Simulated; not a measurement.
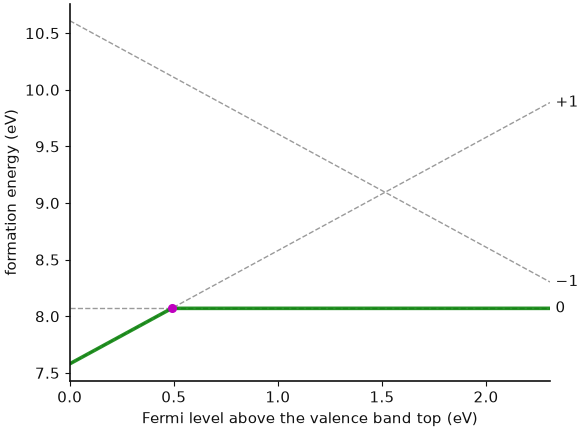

Calculation: charge states of a point defect in a periodic supercell, each relaxed, energies over the elements' standard states with the Fermi level at the host's valence band top, point-charge and potential alignment terms added, no band filling term, levels over that top; plane waves with PAW datasets; energies extrapolated to zero smearing. Level: PBE, allowed.

host atoms in supercell 48; wave cutoff 420 eV; k mesh 2×2×2; occupations Gaussian; smearing width 0.01 eV; k shift (0.5, 0.5, 0.5) (mesh steps); start displacement 0 Å; defect kind substitution; removed element C; added element Sn; defect place (0.3333, 0.6667, 0.8754) (fraction of the host cell vector); host gap 2.307 eV; static dielectric xx yy zz (10.21, 10.21, 11.38).

Cell as given: a = 3.092 Å, b = 3.092 Å, c = 5.074 Å, α = 90.00°, β = 90.00°, γ = 120.00°; 4 atoms.

Caption: Formation energy of each charge state against the Fermi level for substitution (removed C, added Sn) in SiC. The thick line follows the lowest charge state; the axis spans the host's computed gap.

The stable charge changes at 0.49 eV (+1/0) above the valence band top. Of the charges run, the lowest is +1 at the valence band top, 0 at mid-gap and 0 at the conduction band bottom, 2.31 eV higher. With the Fermi level at mid-gap the formation energy is 8.1 eV against the elements' standard states.

Note: a crossing between the sampled k points may be missed; bands overlap; charged cell in a neutralising background; coarse k mesh; narrow smearing for a metal; potential alignment in doubt; small supercell; starting moments lost; symmetry that the supercell leaves at the site kept.

Wall-clock times with 48 atoms in the input: PBE single point, 2.6 s on 4 threads of AMD EPYC 9R14 (Zen 4); PBE relaxation (3 runs), 53 to 82 s each on 4 threads of Arm Neoverse V1. Launch command: `dft run input.yaml --threads 4 --pin off --max-ram 6144MiB --backend cpu --events-out ev --progress --plain --runs-dir out`. This isn't a like-for-like benchmark. The machines were shared with other jobs. The program was a development build.
